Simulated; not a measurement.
Convergence test: the plane-wave cutoff (density cutoff scaled with it) is varied and all else is held.
System: TiC (Fm-3m, 2 atoms in the cell).
Method: DFT, PBE, all-electron LAPW, scalar-relativistic; 16×16×16 k-mesh, Fermi–Dirac smearing of 0.03 eV.
ΔE is the free energy less its value at the largest setting, 500 eV.
Dashed lines or grey bands mark the tolerance: 1 meV/atom.
Values: 90 eV, 180 eV, 220 eV and 500 eV.

### How do the results converge (to 1 meV/atom)?

The free energy at the last setting but one, 220 eV, is still more than 1 meV/atom from the largest setting's value, so the scan doesn't show it converged. It is off by 470 meV/atom at 90 eV, 13 meV/atom at 180 eV and 3.5 meV/atom at 220 eV (always above it). The smaller bases give higher energies, which fall towards the limit as the basis grows.

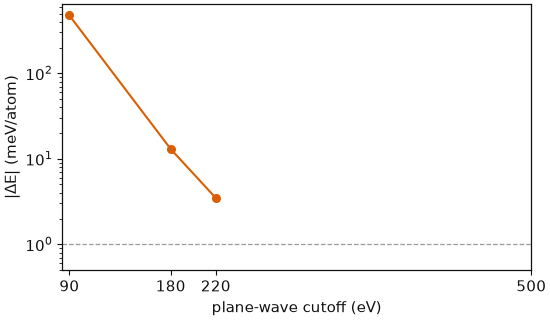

Timing: 4 timed runs behind this (inputs of 2 atoms) took 4.1 to 14 s of wall time each, on one thread (processor not recorded). The program was a development build.
